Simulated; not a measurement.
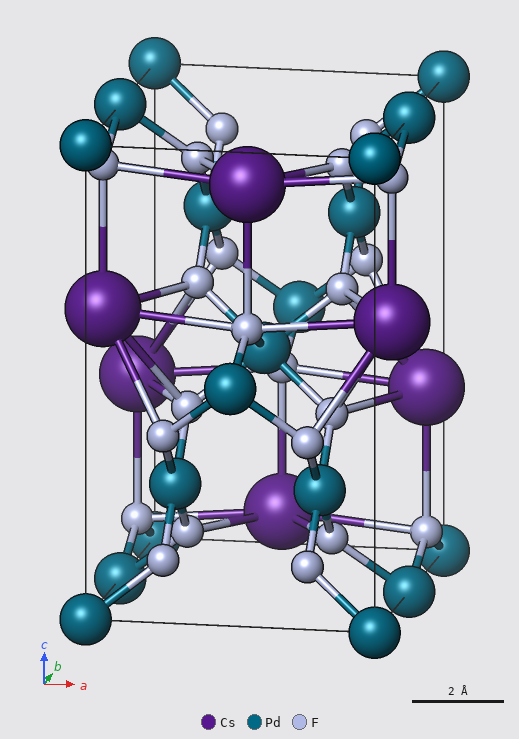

Ball-and-stick drawing of the structure, looking slightly off an axis. The outline marks the conventional unit cell.

The box has a = 6.52 Å, b = 7.91 Å, c = 10.79 Å, α = 90.00°, β = 90.00°, γ = 90.00°.

Bonds shown: Cs–F up to 3.82 Å, F–Pd up to 2.55 Å (cut-off distances).

The composition is CsPd$_{2}$F$_{5}$.

Q: Identify the Bravais lattice.

A: Body-centred orthorhombic.

Q: How do the bonded atoms link up through the crystal?

A: The bonds build a three-dimensional framework.

Where the cell comes from: a structure as deposited in the Crystallography Open Database, scaled to 102.0 % of the listed volume. No relaxation was applied. An electronic-structure calculation with the program was run on it.

Time and hardware: the run behind this (16 atoms in its input) took 73 s of wall time on one thread (processor not recorded). The program was a development build.
